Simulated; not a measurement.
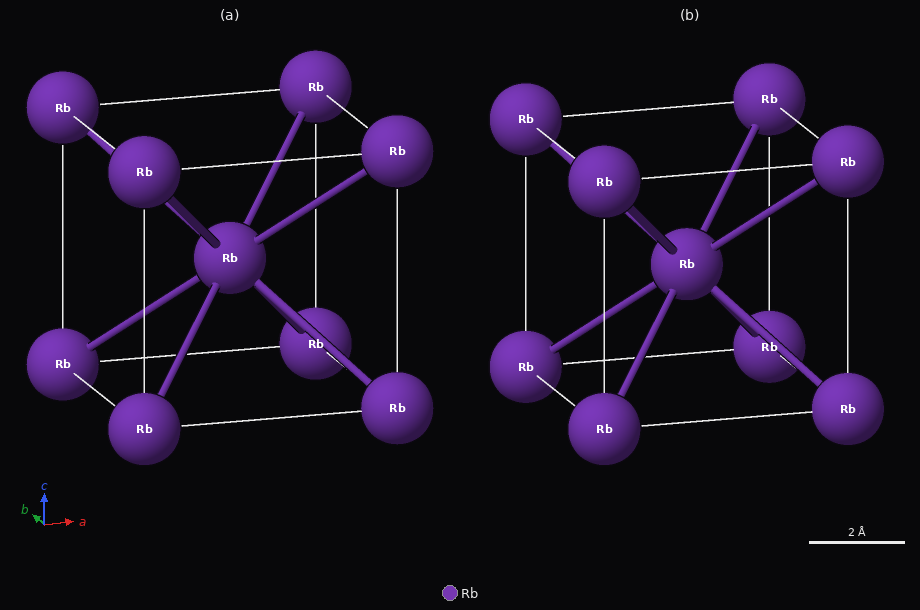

Left: a symmetric starting cell of Rb. Right: the same structure after one change, at the same scale. A ball-and-stick model of the conventional cell (2 times the calculation's cell), seen slightly off an axis. Lengths and directions refer to the drawn axes.

These are results of DFT PBE, scalar-relativistic, plane waves, PAW, not measurements. Settings: plane-wave cutoff 420 eV; k-point mesh 10 × 10 × 10; occupations gaussian; smearing width 0.1 eV; no spin polarisation.

**What distinguishes the right structure from the left one?**

All lengths are scaled by −3.7 % (volume −10.7 %), the atoms keeping their fractional coordinates. No relaxation follows. The starting cell wasn't computed here and needn't be at equilibrium, so the pressure needn't be due to the change alone.

**How do the computed properties respond?**

The pressure is 0.5 GPa (not all of it need come from the change, since the unchanged cell can be under pressure at this level too). All forces vanish by symmetry. Some distances before and after: Rb–Rb 4.860 → 4.681 Å. The space group stays Im-3m (No. 229).

The PBE single point behind this took 2.5 s of wall time on one thread (processor not recorded). The command was `dft run input.yaml --threads 1 --pin off --max-ram 1331MiB --backend cpu --events-out ev --progress --plain --runs-dir out`. The program was a development build.
